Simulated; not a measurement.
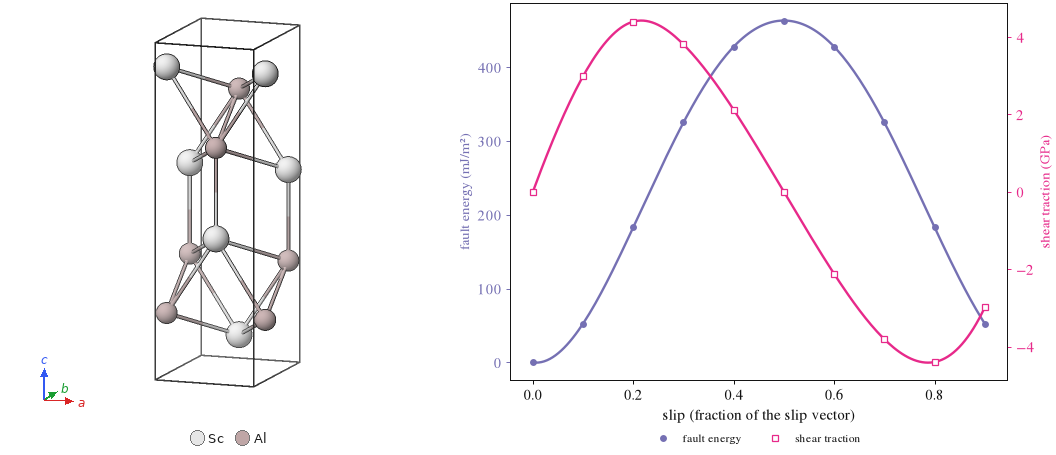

Caption: Fault energy and shear traction against slip for ScAl, space group Cmcm (No. 63). The cell is drawn beside the plot.

The points at slip 0.6, 0.7, 0.8 and 0.9 follow from computed ones by symmetry.

The highest fault energy among the points, the barrier to rigid slip along this vector, is 463 mJ/m² at slip 0.5; no local minimum, hence no metastable fault, shows among the points. The shear traction goes from 0.00 GPa at slip 0.0 to −2.99 GPa at 0.9, not monotonically, with a high of 4.40 GPa at 0.2 and a low of −4.40 GPa at 0.8. The spacing at cut is 1.98 Å.

Calculation: rigid slide of a crystal across a plane by tilting cell vector c, one fault a cell, unrelaxed, by plane-wave density functional theory with PAW datasets, free energies less that of the undisturbed cell; scalar-relativistic. Level: r2SCAN, no spin polarisation.

wave cutoff 500 eV; k mesh 14×11×5; occupations Gaussian; smearing width 0.15 eV; k shift (0, 0, 0) (mesh steps); start relaxed; height of the cut 0 (fraction of cell vector c); slip vector (1, 0) (multiples of cell vectors a and b).

The given structure:
```yaml
crystal:
  lattice:
    - [-3.36804, 0.00000, 0.00000]
    - [0.00000, 0.00000, -4.34056]
    - [0.00000, -11.03743, 0.00000]
  atoms:
    - { symbol: Sc, position: [0.00000, 0.75000, 0.58969] }
    - { symbol: Sc, position: [0.50000, 0.75000, 0.08969] }
    - { symbol: Sc, position: [0.00000, 0.25000, 0.91031] }
    - { symbol: Sc, position: [0.50000, 0.25000, 0.41031] }
    - { symbol: Al, position: [0.00000, 0.75000, 0.31982] }
    - { symbol: Al, position: [0.50000, 0.75000, 0.81982] }
    - { symbol: Al, position: [0.00000, 0.25000, 0.18018] }
    - { symbol: Al, position: [0.50000, 0.25000, 0.68018] }
```

Run times: 6 of the runs behind this (r2SCAN single point; inputs of 8 atoms) took 15 to 25 s of wall time each (median 24 s), on 2 threads of AMD EPYC 9R45 (Zen 5). Launch command: `dft run input.yaml --threads 2 --pin off --max-ram 5120MiB --backend cpu --events-out ev --progress --plain --runs-dir out`. The hosts were shared with other jobs. The program was a development build.
